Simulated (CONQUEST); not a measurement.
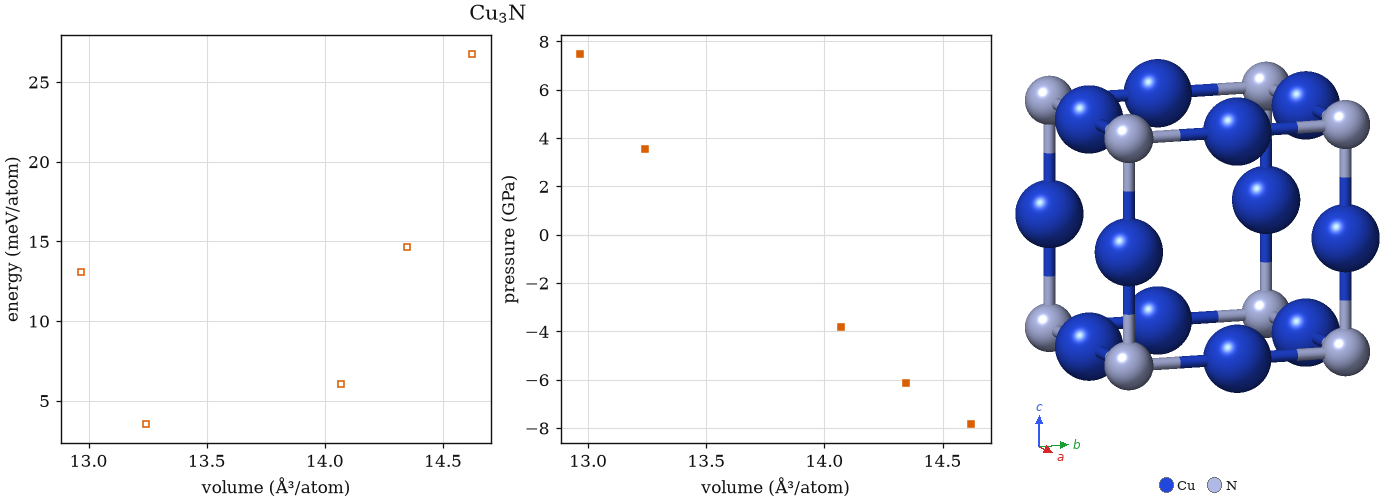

The picture above shows the energy and pressure against volume for Cu₃N, space group Pm-3m (No. 221). The conventional cell is drawn beside the plot.

Cell as given: a = 3.807 Å, b = 3.807 Å, c = 3.807 Å, α = 90.00°, β = 90.00°, γ = 90.00°; 4 atoms.

Computed with CONQUEST 1.3: DFT in numerical atomic orbitals with pseudopotentials, no spin polarisation; energies at scaled volumes of the given cell, shape and fractions fixed, counted from the fit's minimum, third-order Birch-Murnaghan fit. Level: PBEsol.

k mesh 7×7×7; occupations Fermi–Dirac; smearing width 0.05 eV; potentials PseudoDojo NC PBEsol; program settings basis DZP, grid points 40,40,40.

The points at volume 13.52 Å³/atom and 13.79 Å³/atom are left out of the plot. What values does the calculation give there?

| volume (Å³/atom) | energy (meV/atom) | pressure (GPa) |
| --- | --- | --- |
| 13.52 | 0.40 | 0.45 |
| 13.79 | 1.35 | −1.48 |

Run time: the PBEsol equation of state behind this took 29 min (wall time) on one thread of Intel Xeon at 2.5 GHz (Skylake/Cascade Lake). The host was shared, so the time is rough.
